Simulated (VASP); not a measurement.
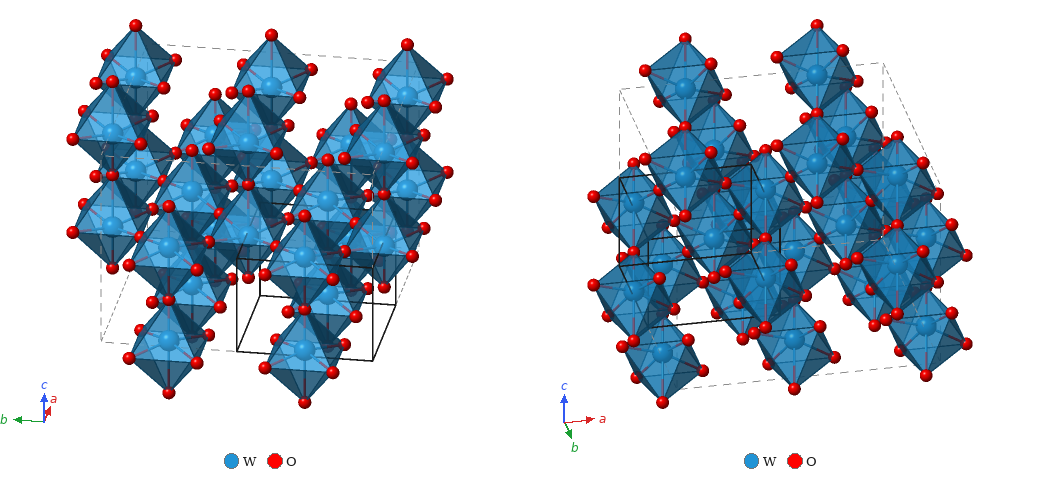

Polyhedra are drawn about W (bonds: O–W below 2.5 Å); other atoms are plain spheres. Two views of the same piece.

System WO3 (space group P4/nmm, No. 129); source of the atomic positions: an entry of the Crystallography Open Database, as set up for an electronic-structure calculation.

### What figure surrounds each W atom, and what does it share with the other drawn polyhedra?

W: WO6 octahedron, sharing corners with six neighbours.

### How do these polyhedra hang together as a whole?

They form a three-dimensional framework of corner-sharing octahedra.

### How far apart are the centres of linked polyhedra?

Centre to centre across a shared corner: 3.79 to 3.93 Å.

The PBE single point behind this (8 atoms in its input) took 87 s of wall time on one MPI rank of Intel Xeon Platinum 8259CL (Skylake/Cascade Lake). The command was `mpirun -np 1 vasp_std > vasp.out`. The host was shared, so the time is rough.
